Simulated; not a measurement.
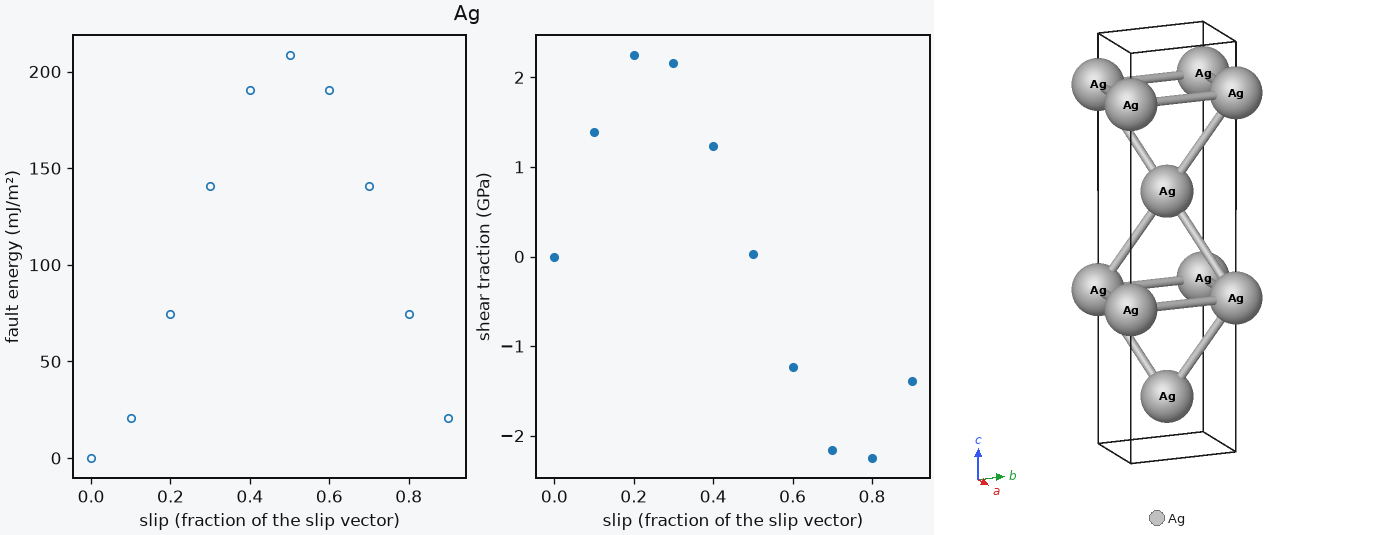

Plotted: fault energy and shear traction against slip for Ag, space group Im-3m (No. 229). The cell is drawn beside the plot.

Starting cell:
```
CELL_PARAMETERS angstrom
-1.65565 1.65565 -1.65565
-1.65565 -1.65565 1.65565
0.00000 6.62262 6.62262
ATOMIC_POSITIONS crystal
Ag 0.00000 0.00000 0.87500
Ag 0.50000 0.50000 0.12500
Ag 0.00000 0.00000 0.37500
Ag 0.50000 0.50000 0.62500
```

Calculation: rigid slide of a crystal across a plane by tilting cell vector c, one fault a cell, unrelaxed, by plane-wave density functional theory with PAW datasets, free energies less that of the undisturbed cell; scalar-relativistic. Level: PBEsol, no spin polarisation.

- wave cutoff: 420 eV
- k mesh: 17×17×5
- occupations: Gaussian
- smearing width: 0.15 eV
- k shift: (0, 0, 0) (mesh steps)
- start: as given
- height of the cut: 0 (fraction of cell vector c)
- slip vector: (1, 0) (multiples of cell vectors a and b)

The points at slip 0.6, 0.7, 0.8 and 0.9 follow from computed ones by symmetry.

> How high is the barrier to slip, and is there a metastable fault?

The highest fault energy among the points, a lower bound to the barrier to rigid slip along this vector, is 209 mJ/m² at slip 0.5; no local minimum, hence no metastable fault, shows among the points.

> Read off the course of the shear traction.

It goes from 0.00 GPa at slip 0.0 to −1.39 GPa at 0.9, not monotonically, with a high of 2.25 GPa at 0.2 and a low of −2.25 GPa at 0.8.

Limits of the calculation: reference crystal is not relaxed.

Timing: 6 of the runs behind this (PBEsol single point; inputs of 4 atoms) took 18 to 49 s of wall time each (median 44 s), on 2 threads of Arm Neoverse V2. Launch command: `dft run input.yaml --threads 2 --pin off --max-ram 5120MiB --backend cpu --events-out ev --progress --plain --runs-dir out`. The hosts were shared with other jobs. The program was a development build.
